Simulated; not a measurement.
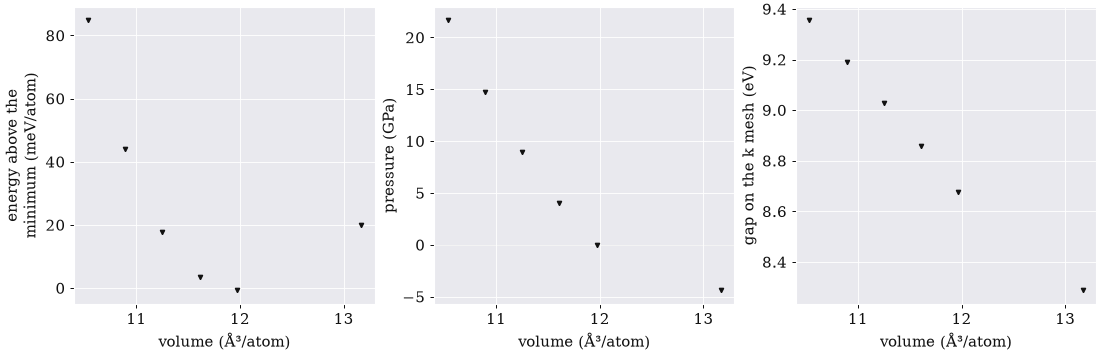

The picture above shows the energy above the minimum, pressure and gap on the k mesh against volume for YF₃, space group Pnma (No. 62).

Cell as given: a = 6.377 Å, b = 6.863 Å, c = 4.376 Å, α = 90.00°, β = 90.00°, γ = 90.00°; 16 atoms.

How it was computed, with an electronic-structure code: third-order Birch-Murnaghan fit to density functional energies at scaled volumes of the given relaxed cell, shape and atoms relaxed at each volume (as far as symmetry leaves them free); energies count from the fitted minimum; plane waves with PAW datasets, Γ-centred k mesh. Level: r2SCAN, no spin polarisation.

- wave cutoff: 500 eV
- k mesh: 4×4×6
- occupations: Gaussian
- smearing width: 0.02 eV

The points at volume 12.329 Å³/atom and 12.688 Å³/atom are left out of the plot. What values does the calculation give there?

| volume (Å³/atom) | energy above the minimum (meV/atom) | pressure (GPa) | gap on the k mesh (eV) |
| --- | --- | --- | --- |
| 12.329 | 2.6 | −2.51 | 8.527 |
| 12.688 | 9.0 | −2.99 | 8.404 |

Caveats: poor fit; pressure derivative unusual.

Wall time of the runs with 16 atoms in the input, where recorded: r2SCAN fixed-volume relaxation (7 runs), 42 s to 1.7 min each; r2SCAN cell relaxation, 94 s. They ran on 4 threads of virtual AMD Turin (Zen 5). Each time covers all that its run computed. The hosts were shared, and the program was a development build.
